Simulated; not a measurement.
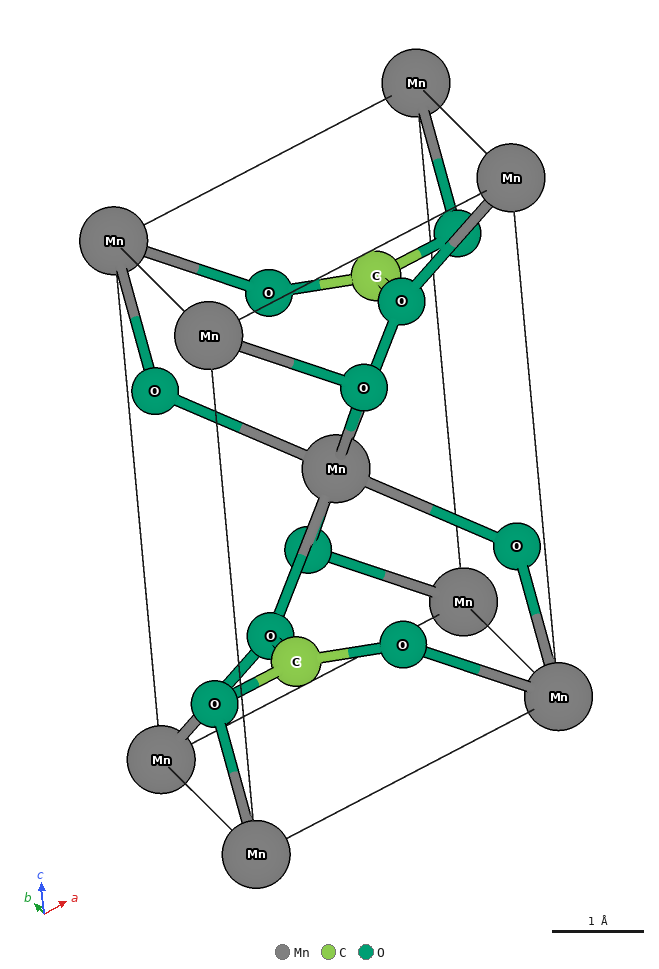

Structure drawing (ball-and-stick), viewed slightly off an axis. The outline marks the cell (the run's own, in a reduced setting).

```
CELL_PARAMETERS angstrom
-2.36666 -4.09918 0.00000
2.36666 -4.09918 0.00000
0.00000 -2.73278 5.17066
ATOMIC_POSITIONS crystal
Mn 0.00000 0.00000 0.00000
Mn 0.50000 0.50000 0.50000
C 0.75000 0.75000 0.75000
C 0.25000 0.25000 0.25000
O 0.48050 0.01950 0.75000
O 0.75000 0.48050 0.75000
O 0.01950 0.75000 0.75000
O 0.51950 0.98050 0.25000
O 0.25000 0.51950 0.25000
O 0.98050 0.25000 0.25000
```

Electronic-structure method: unnamed code, DFT, PAW plane waves, PBE+U. Parameters: plane-wave cutoff 420 eV, k-points about 0.32 Å⁻¹ apart, Gaussian smearing of 0.023 eV, U_eff = 1.58 eV on Mn d, collinear spins.

What magnetic order and moments does the run give?

Answer. In the lowest state found: antiferromagnetic (within this cell). Site moments: 1 Mn +4.2 μB and 1 Mn −4.2 μB. The net spin moment of the whole cell is 0.0 μB.

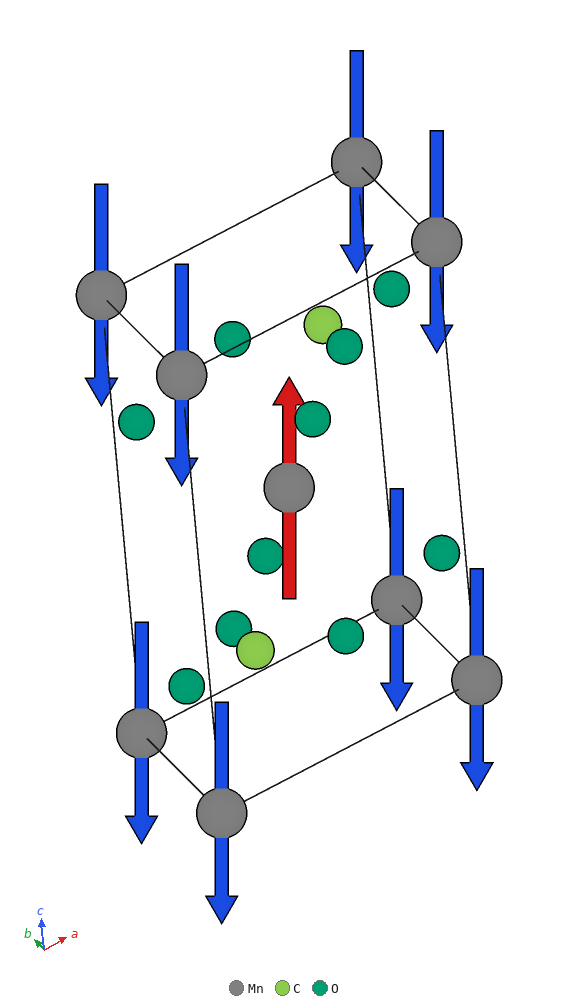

Arrows are the site magnetic moments above 0.25 μB (those induced on non-metal atoms are left out); longer means larger, and red and blue are up and down (without spin-orbit coupling the axis itself is arbitrary).

Note that this is a structure as deposited in the Crystallography Open Database, scaled to 97.5 % of the listed volume, and that it hasn't been relaxed. The program was used for an electronic-structure calculation on it.

At this level of theory the cell isn't at rest (compressed, at 10 GPa and force components up to 1.0 eV/Å), so its distances can differ from those at equilibrium, the more so the softer the solid, and its magnetic state may change on relaxation.

Timing: the run behind this (10 atoms in its input) took 2.1 min of wall time on 2 threads (processor not recorded). The program was a development build.
